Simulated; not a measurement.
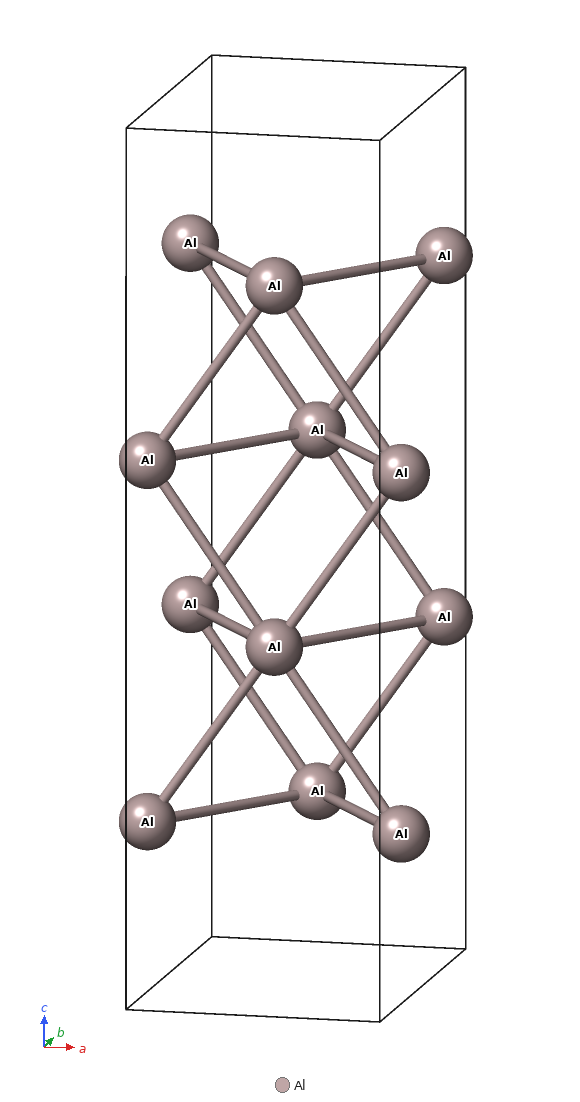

The figure gives a ball-and-stick picture of the atoms, viewed slightly off an axis. The conventional unit cell is drawn as a box.

The lattice constants are a = 3.213 Å, b = 4.544 Å, c = 11.087 Å, α = 90.00°, β = 90.00°, γ = 90.00°.

A stick is drawn for Al–Al up to 2.95 Å (cut-off distances).

How many atoms does the box hold, once sharing is allowed for?

Answer. 8 (aluminium), counting shared atoms by their share.

Identify the Bravais lattice.

Answer. Base-centred orthorhombic.

Identify the space group.

Answer. Cmme (No. 67), with Al on 4g and Al on 4g.

The model was built from a structure listed in the Materials Project. The crystal was then opened or pressed together across a cut. The program was used for an electronic-structure calculation on it.

Timing: the PBEsol single point behind this (4 atoms in its input) needed 4.4 s on 2 threads of AMD EPYC 9R45 (Zen 5), with a peak memory of 0.72 GiB. The host was shared with other jobs. The program was a development build.
